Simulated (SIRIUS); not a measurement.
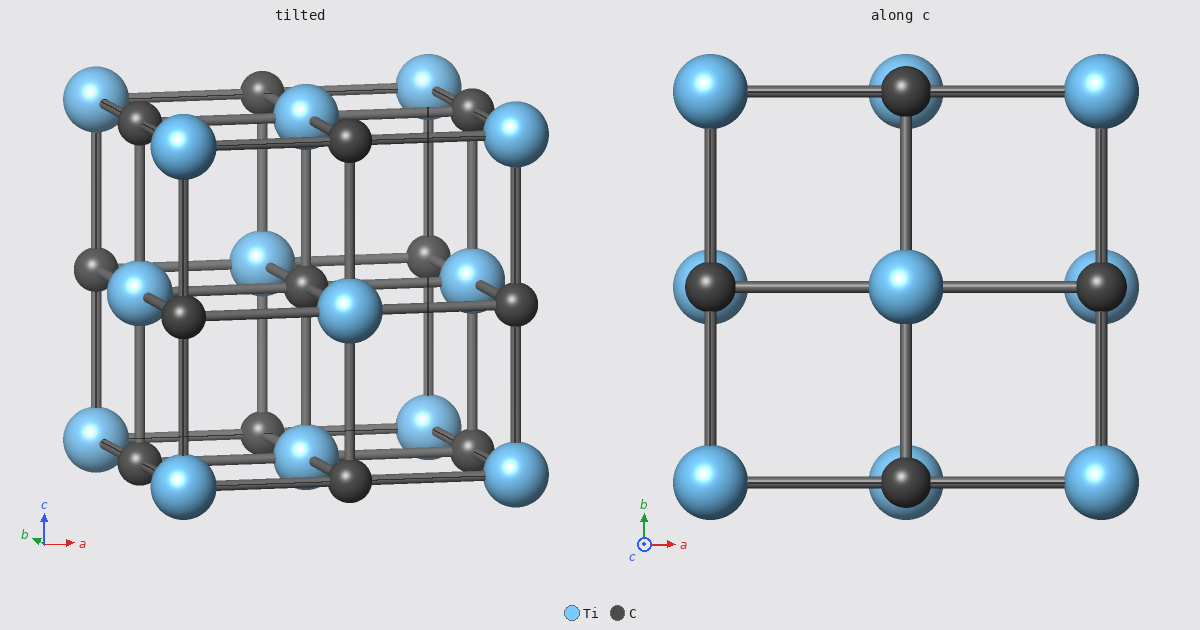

TiC, rock salt (NaCl type), space group Fm-3m (No. 225), a = 4.331 Å, b = 4.331 Å, c = 4.331 Å, α = 90.00°, β = 90.00°, γ = 90.00°. The crystal in a ball-and-stick representation, seen slightly off an axis and along the c axis. The lines enclose the conventional unit cell; boundary atoms appear with their images. This one geometry was run with four functionals. The cell is a structure listed in the Materials Project.

Alike in all runs: SIRIUS 7.10.0; potentials PseudoDojo 0.4.1 PBE standard (scalar relativistic); cutoff 1152 eV; k mesh 5 × 5 × 5 on the run's cell of 2 atoms; occupations fermi-dirac, width 0.05 eV; no spin polarisation; no spin-orbit coupling. All runs are metallic.

| level | pressure (GPa) |
| --- | --- |
| PBEsol | ? |
| PBE | 0.4 |
| RPBE | 4.2 |
| LDA | -11.0 |

What does PBEsol give?

Answer. Pressure -6.5 GPa. That is between LDA and PBE in pressure.

Order the levels by the equilibrium volume that these pressures point to, smallest first.

Answer. LDA (-11.0 GPa), PBEsol (-6.5 GPa), PBE (0.4 GPa), RPBE (4.2 GPa). A higher pressure at one volume points to a larger equilibrium volume, as long as the bulk moduli are alike; rows a few tenths of a GPa apart can't be told apart.

Caveat: the k mesh is coarse (spacing up to 0.50 Å⁻¹), so the values aren't converged; rows whose functional differs from that of their potentials carry a shift in pressure and volume, which can reorder them.

Wall-clock times with 2 atoms in the input: RPBE band structure, 41 s; PBE band structure, 41 s; LDA band structure, 42 s; PBEsol band structure, 42 s. They ran on one thread of Arm Neoverse V2. Each time covers all that its run computed. The hosts were shared, so the times are rough.
